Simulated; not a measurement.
BaSn3

```cif
data_structure
_symmetry_space_group_name_H-M 'P 1'
_symmetry_Int_Tables_number 1
_cell_length_a 7.1886
_cell_length_b 7.1886
_cell_length_c 5.4623
_cell_angle_alpha 90.000
_cell_angle_beta 90.000
_cell_angle_gamma 120.000
_cell_volume 244.45
loop_
_atom_site_label
_atom_site_type_symbol
_atom_site_fract_x
_atom_site_fract_y
_atom_site_fract_z
_atom_site_occupancy
Ba1 Ba 0.33333 0.66667 0.25000 1
Ba2 Ba 0.66667 0.33333 0.75000 1
Sn1 Sn 0.71686 0.85843 0.75000 1
Sn2 Sn 0.85843 0.71686 0.25000 1
Sn3 Sn 0.14157 0.85843 0.75000 1
Sn4 Sn 0.28314 0.14157 0.25000 1
Sn5 Sn 0.14157 0.28314 0.75000 1
Sn6 Sn 0.85843 0.14157 0.25000 1
```

Space group P6₃/mmc.

All numbers below come from DFT PBEsol, scalar-relativistic, plane waves, PAW.

What can the converged valence pseudo-density and electron localisation function tell about the bonding?

Sn–Sn (3.05 Å): the density is about 0.24 e/Å³ at the midpoint; the ELF is about 0.50 at the midpoint.
Ba–Sn (3.61 Å): ρ is about 0.1 e/Å³ halfway; the ELF is about 0.15 at the midpoint (no localised pair shows between them).

Does the calculation give a band gap?

It has no gap at the Fermi level at this level of theory.

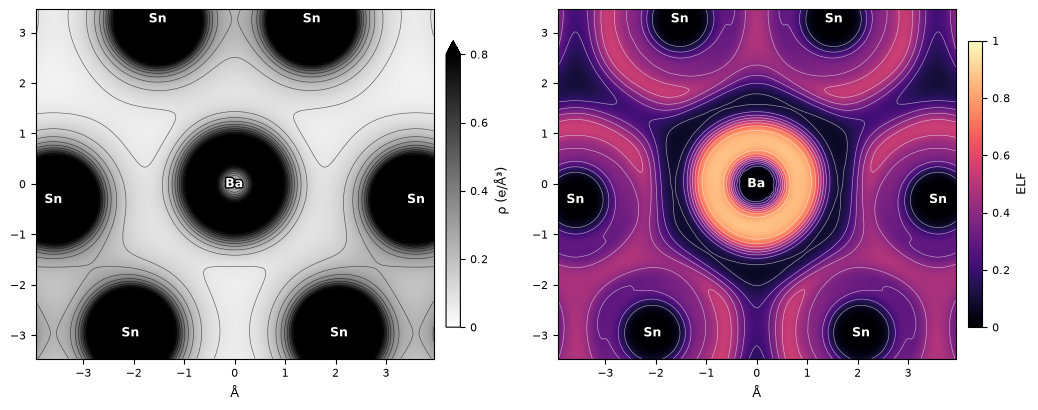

Computed valence pseudo-density and electron localisation function on the (001) plane of the conventional cell, in this order. 

The density is the valence pseudo-density of a PAW calculation; it isn't the true density close to the nuclei.

Timing: the PBEsol cell relaxation behind this (8 atoms in its input) took 30 s of wall time on 4 threads of AMD EPYC 7R13 (Zen 3), with a peak memory of 1 GiB. Launch command: `dft run input.yaml --threads 4 --pin off --max-ram 10240MiB --backend cpu --events-out ev --progress --plain --runs-dir out`. The host was shared, and the program was a development build.
